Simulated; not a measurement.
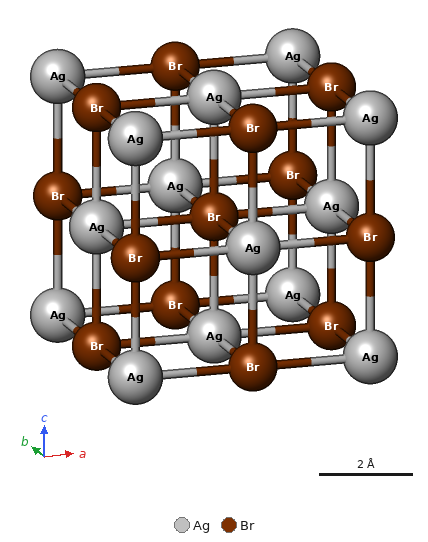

**Figure 1.** The input geometry (ball-and-stick view of the cell 4 times as large as that of the calculation, set on its symmetry axes, seen slightly off an axis).

## Run report: AgBr, geometry relaxation

The run: geometry relaxation of AgBr (Fm-3m, 2 atoms in the cell). Method and program: DFT, PBE, PAW with the program's default frozen-core files, scalar-relativistic, no spin polarisation.

The structure derives from an entry of the Crystallography Open Database. Its volume is 0.80 times that of the source entry. It belongs to a series of runs on one base structure; here: atoms relaxed at 0.8 of the volume.

### What the program printed
```
Warning: output.stress: scf.convergence.dr2_threshold = 1e-7 eV (the SCF's general default) is looser than the 2e-10 eV advised for a printed stress (1e-10 eV for each atom of the cell: 2). What an SCF threshold leaves in a stress goes as its square root, and in the free energy as the threshold itself, and one threshold admits the most on a small cell: of the crystals measured, under no hybrid functional and no lock of the moments, on runs that ended without the residual-converged pass, on stresses that held no estimate of that error, the worst erred by over 100 MPa in a component at 1e-7 eV an atom and by under 5 at 1e-10. Every solve of this run answers to scf.convergence.dr2_threshold, and the tensor of one is reported: a single SCF on the reported geometry and on this run's grids (its basis.xc_grid and basis.ecutrho_ratio typed), with scf.convergence.dr2_threshold at 2e-10 eV or tighter, prints it and tightens no other solve. Else set scf.convergence.dr2_threshold to 2e-10 eV or tighter. The threshold is an SCF's pass mark: one that does not reach it within its budget of iterations ends unconverged, or closes short of it on a stop that the run arms, and scf.convergence.dr2_threshold's page says what that costs each kind of run
Engine: dft, x86_64-unknown-linux-gnu
Pseudopotentials: kind: paw
Pseudopotential: Ag, paw, valence charge 19, recommended cutoff 420 eV (normal), Ag.paw
Pseudopotential: Br, paw, valence charge 7, recommended cutoff 420 eV (normal), Br.paw
Functional definition: PBE
  parameter kappa = 0.804
  parameter beta = 0.06672455060314922
  exchange = pbe_x(kappa = kappa, mu = beta*pi^2/3)
  correlation = pbe_c(beta = beta)
Crystal: 2 atoms, lattice volume = 37.830 Å³
Basis set: ecut = 420 eV, 725 PW (Γ), exchange–correlation on 54×54×54 points (8 copies of the dense FFT grid, shifted against one another)
Bands: 17, of which v1, the nominal top of the filled ones, is band 13 counted from 1 (12 counted from 0)
Symmetry: 48 space group operations
Space group: Fm-3m (ITA 225), of the structure as read, at distance tolerance 3.4e-5 Å
k-points: 35 of 729
Non-local potential: Ag, projectors of the file, l = 0: 3, l = 1: 2, l = 2: 2, l = 3: 1
Non-local potential: Br, projectors of the file, l = 0: 2, l = 1: 2, l = 2: 2
PAW form: soft (Blöchl's): semilocal exchange-correlation on the pseudo side does not see the compensation charge
PAW one-centre angular grid: Ag, 590 points (default); XC on 64 Gauss nodes
PAW one-centre angular grid: Br, 110 points (default); XC on 64 Gauss nodes
Initial density: superposition of atomic densities (neutral atoms: chi_scale 0, normalization atom), corrected by the library's trained network
Initial wavefunctions: pseudopotential atomic-orbital guess
Functional: x = pbe(κ = 0.804, μ = 0.2195149727645171), c = pbe(β = 0.06672455060314922)
SCF iter   1: F=—  HF=-10373.739940 eV  |F-HF|=—  |Δ(HF+E_count)|=         —  Δρ=1.26e-3  dr2=5.92e-4  ethr=1.77e-3  ⟨swp⟩=5.1  Hψ=2966  notcnv=0
preconditioner: auto → none  [insulator: Δε(μ)=0.830 eV  Ē_g=11.801 eV  σ=0.030 eV  W_gap=1.00  n_scr=14 (ndim 8)  ℏωp=25.6 eV  f_vac=0.002  D(μ)=0.00/eV (n_scr^D=0)  ε∞_Penn≈5.7]
SCF iter   2: F=—  HF=-10373.741596 eV  |F-HF|=—  |Δ(HF+E_count)|=   1.66e-3  Δρ=3.85e-4  dr2=1.89e-5  ethr=2.28e-6  ⟨swp⟩=2.9  Hψ=1632  notcnv=0
SCF iter   3: F=—  HF=-10373.741617 eV  |F-HF|=—  |Δ(HF+E_count)|=   2.13e-5  Δρ=1.65e-4  dr2=3.52e-6  ethr=7.28e-8  ⟨swp⟩=2.0  Hψ=937  notcnv=0
SCF iter   4: F=—  HF=-10373.741621 eV  |F-HF|=—  |Δ(HF+E_count)|=   4.07e-6  Δρ=9.00e-5  dr2=2.66e-6  ethr=1.35e-8  ⟨swp⟩=2.0  Hψ=1050  notcnv=0
iter 5 did not close the SCF: its close was put off for the readings that it lacked (scf_convergence_deferred on its scf_iter line)
SCF iter   5: F=-10373.741621 eV  HF=-10373.741621 eV  |F-HF|=4.37e-9  |Δ(HF+E_count)|=   3.20e-7  Δρ=8.81e-6  dr2=2.03e-8  ethr=1.02e-8  ⟨swp⟩=2.1  Hψ=871  notcnv=0
SCF iter   6: F=-10373.741621 eV  HF=-10373.741621 eV  |F-HF|=1.46e-9  |Δ(HF+E_count)|=   1.42e-8  Δρ=1.71e-6  dr2=5.61e-10  ethr=7.79e-11  ⟨swp⟩=6.1  Hψ=3752  notcnv=0
SCF 1 converged in 6 iterations: F = -10373.741621 eV  dr2 = 5.61e-10
  greatest PAW one-centre occupation: 1.000 electrons in one spin orbital (limit 2), on the Ag atom at site 0 (counted from 0), in its partial waves of l = 0
relax step   1: F+E_penalty+E_count = -10373.74162075 eV  Δ(F+E_penalty+E_count) = +0.000e0 eV  max|allowed force component| = 1.775e-30 eV/Å  Δτ_max = 0.0000 Å  (6 SCF iters, accepted)
```

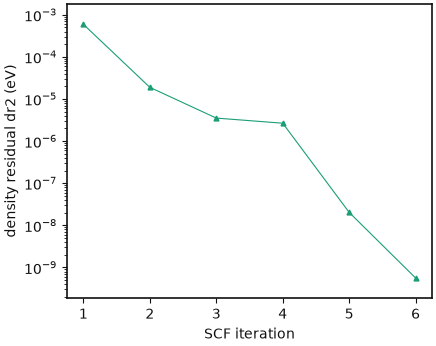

**Figure 2.** Convergence of the self-consistent field: density residual dr2 against the SCF iteration. The residual falls at every step.

```
NSCF: frozen V_eff on 35 k-points
the band table was solved once a step of the walk had ended and its energy, with any forces and stress, was formed, with the checks that follow a solve (3130 applications of the Hamiltonian). They found nothing against the state; the energy, forces and stress were not computed again (output.eigenvalues in the input reference)
SCF converged after 6 iterations
Free energy (F): -10373.741621 eV
Harris-Foulkes:  -10373.741621 eV  (|F-HF|=1.46e-9)
Internal energy: -10373.741621 eV  (E = F + TS)
E sigma→0 (E₀):  -10373.741621 eV
Entropy (-TS):   -0.000000 eV (-0.000 meV/atom)
Fermi energy:    12.865838 eV
--- Per-component energies (eV) ---
  E_band       = -279.846810
  E_kinetic    = 667.628430
  E_local      = -2989.519102  (includes V_loc(G=0)·N_el)
  E_nonlocal   = 154.047667
  E_hartree    = 1327.850397
  E_xc         = -450.574081
  E_vxc        = -340.225192  (∫ρ·V_xc dr)
  E_paw        = -6151.723728  (= ΣΔE_a)
  E_vpaw       = -427.478407  (= ΣTr[D̂ρ^β])
  E_aug_tail   = 0.000300  (compensation charges beyond the density's cutoff)
  E_ewald      = -2931.451505
  E_smearing   = -0.000000  (= −TS)
  E_closure    = 0.000000  (closes the sum)
  Σ components = -10373.741621   (vs F -10373.741621, Δ=0.00e0)
--- Forces (eV/Å), atoms counted from 1 ---
  atom   1  Ag    -0.00000000     0.00000000    -0.00000000
  atom   2  Br     0.00000000    -0.00000000     0.00000000
  max |Σ_I F_I| component: 5.26e-31 eV/Å
--- Stress (GPa, compression-positive) ---
       22.273972       0.000000      -0.000000
       -0.000000      22.273972       0.000000
       -0.000000      -0.000000      22.273972
  P = ⅓ Tr σ = 22.2740 GPa (222.740 kbar)
--- Band table (eV; the first three rows and the last of 35) ---
  k-point 0: bands = ["-78.6153", "-42.1526", "-42.1526", "-42.1526", "-4.3358", "8.4433", "8.4433", "8.4433", "8.4550", "8.4550", "9.6386", "9.6386", "9.6386", "13.2361", "22.3004", "22.3004", "22.3004"]
  k-point 1: bands = ["-78.6153", "-42.1533", "-42.1527", "-42.1527", "-4.2490", "7.9920", "7.9920", "8.0665", "8.5022", "8.5022", "9.2904", "10.1922", "10.1922", "14.0596", "20.9275", "22.0840", "22.0840"]
  k-point 2: bands = ["-78.6152", "-42.1551", "-42.1530", "-42.1530", "-4.0159", "6.9346", "7.3516", "7.3516", "8.6526", "8.6526", "9.1941", "11.0828", "11.0828", "15.3873", "19.7185", "20.9088", "20.9088"]
  k-point 34: bands = ["-78.6150", "-42.1568", "-42.1561", "-42.1548", "-3.4138", "6.3430", "6.7554", "6.8676", "9.0386", "9.0780", "9.3250", "9.4997", "10.3309", "16.4958", "19.2558", "19.7927", "20.9164"]
--- Relaxed structure (1 steps of the walk, 1 accepted, 0 SCFs on fresh bases) ---
  F+E_penalty+E_count = -10373.74162075 eV   max|allowed force component| = 1.775e-30 eV/Å
  atoms:
    - { symbol: Ag, position: [0.0, 0.0, 0.0] }
    - { symbol: Br, position: [0.5, 0.5, 0.5] }
```

### File rho_z.tsv
```
# z_ang	rho[e/angstrom^3]
# format = dft-planar-average/11
# lattice	0.000000000	2.664411238	2.664411238
# lattice	2.664411238	0.000000000	2.664411238
# lattice	2.664411238	2.664411238	0.000000000
# sites	2
# site	47	0.000000000	0.000000000	0.000000000
# site	35	2.664411238	2.664411238	2.664411238
0.000000	1.577565e0
0.139557	1.512533e0
0.279115	1.335232e0
0.418672	1.091355e0
0.558229	8.374109e-1
0.697786	6.226176e-1
0.837344	4.754730e-1
0.976901	3.989199e-1
1.116458	3.737706e-1
1.256016	3.717510e-1
1.395573	3.726440e-1
1.535130	3.701225e-1
1.674687	3.655951e-1
1.814245	3.621978e-1
1.953802	3.621978e-1
2.093359	3.655951e-1
2.232916	3.701225e-1
2.372474	3.726440e-1
2.512031	3.717510e-1
2.651588	3.737706e-1
2.791146	3.989199e-1
2.930703	4.754730e-1
3.070260	6.226176e-1
3.209817	8.374109e-1
3.349375	1.091355e0
3.488932	1.335232e0
3.628489	1.512533e0
```

### File v_z.tsv
```
# z_ang	v_es[eV]	v_tot[eV]
# format = dft-planar-average/11
# xc	pbe
# density_cutoff_ev	1680
# datasets	Ag=:simpson_from_first_knot:soft	Br=:simpson_from_first_knot:soft
# lattice	0.000000000	2.664411238	2.664411238
# lattice	2.664411238	0.000000000	2.664411238
# lattice	2.664411238	2.664411238	0.000000000
# sites	2
# site	47	0.000000000	0.000000000	0.000000000
# site	35	2.664411238	2.664411238	2.664411238
0.000000	6.354243e0	-5.247771e0
0.139557	6.473929e0	-5.090372e0
0.279115	6.819388e0	-4.637557e0
0.418672	7.343746e0	-3.955204e0
0.558229	7.984485e0	-3.133429e0
0.697786	8.632280e0	-2.309463e0
0.837344	8.980253e0	-1.805145e0
0.976901	8.718232e0	-1.939357e0
1.116458	7.803788e0	-2.809818e0
1.256016	6.433392e0	-4.308712e0
1.395573	4.930231e0	-6.128239e0
1.535130	3.636427e0	-7.833781e0
1.674687	2.729087e0	-9.112116e0
1.814245	2.264352e0	-9.792319e0
1.953802	2.264352e0	-9.792319e0
2.093359	2.729087e0	-9.112116e0
2.232916	3.636427e0	-7.833781e0
2.372474	4.930231e0	-6.128239e0
2.512031	6.433392e0	-4.308712e0
2.651588	7.803788e0	-2.809818e0
2.791146	8.718232e0	-1.939357e0
2.930703	8.980253e0	-1.805145e0
3.070260	8.632280e0	-2.309463e0
3.209817	7.984485e0	-3.133429e0
3.349375	7.343746e0	-3.955204e0
3.488932	6.819388e0	-4.637557e0
3.628489	6.473929e0	-5.090372e0
```

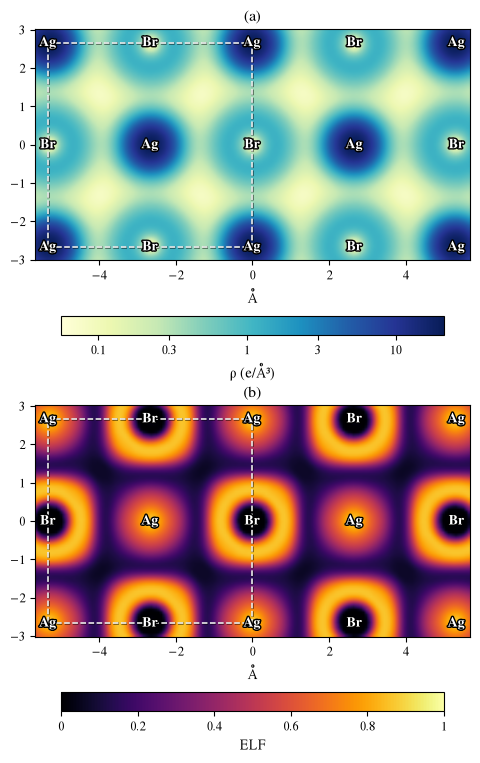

**Figure 3.** (a) valence electron density; (b) ELF on the (010) plane of the conventional cell. Atoms in the plane: Ag and Br. Away from the nuclei the density in this plane falls to 0.08 e/Å³ at its lowest. The strong features right at Ag lie inside the PAW spheres (semicore, d or f shells) and say nothing about bonding. The plotted fields are those of the smooth pseudo-waves, so they aren't physical inside the PAW spheres.

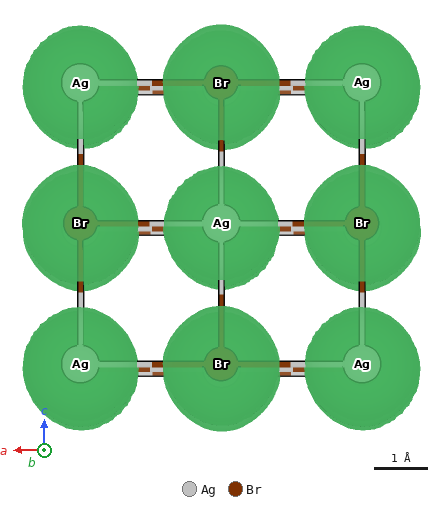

**Figure 4.** Isosurface of the valence electron density at 0.5 e/Å³ (green), seen at an oblique angle. Sticks mark near contacts. The outline is the cell set on symmetry axes. At this value the density breaks into separate islands; it holds about 80 % of the electrons treated as valence (semicore included). It is pinched off along the Ag–Br (2.66 Å) contacts. On the grid the lowest density along these lines, outside the cores, is 0.33 e/Å³ (Ag–Br, 2.66 Å).

This output came from the following input.

### Input file
```yaml
crystal:
  lattice:
    - [0.0, 2.6644112382, 2.6644112382]
    - [2.6644112382, 0.0, 2.6644112382]
    - [2.6644112382, 2.6644112382, 0.0]
  atoms:
    - { symbol: Ag, position: [0.0, 0.0, 0.0] }
    - { symbol: Br, position: [0.5, 0.5, 0.5] }
kpoints:
  mp_grid: { grid: [9, 9, 9] }
scf:
  occupations: { method: fermi_dirac, width: 0.03 }
hamiltonian:
  xc: pbe
  pseudopotentials: { kind: paw }
output:
  forces: true
  stress: true
  write_density: true
  write_potential: true
  elf: true
  volumetric_format: npy
relax:
  f_tol: 0.01
  max_steps: 30
```

Launched with:
```bash
dft run input.yaml --threads 1 --pin off --max-ram 2048MiB --backend cpu --events-out ev --progress --plain --runs-dir out
```

### Key numbers

| quantity | value |
| --- | --- |
| outcome | converged |
| space group (tolerance 0.01 Å) | Fm-3m (225) |
| electrons treated | 26 |
| free energy | −10373.7416 eV |
| Fermi energy | 12.866 eV |
| pressure | 22.27 GPa |
| final volume | 37.83 Å³ |
| largest force (length of the vector) | under 0.001 eV/Å |
| hardware | 1 thread of Intel Xeon (Sapphire Rapids), 16 GiB of memory available, shared host |
| wall time | 1.4 s |
| peak memory | 0.37 GiB |

### Notes

The input already met the tolerances, so nothing moved. Warnings of the run: the SCF threshold is looser than advised for the printed stress. The cell is under a pressure of 22 GPa at this level, so it is not at its volume of zero pressure.

### Remarks

Warnings of the run: the SCF threshold is looser than advised for the printed stress. The cell is under a pressure of 22 GPa at this level, so it is not at its volume of zero pressure.
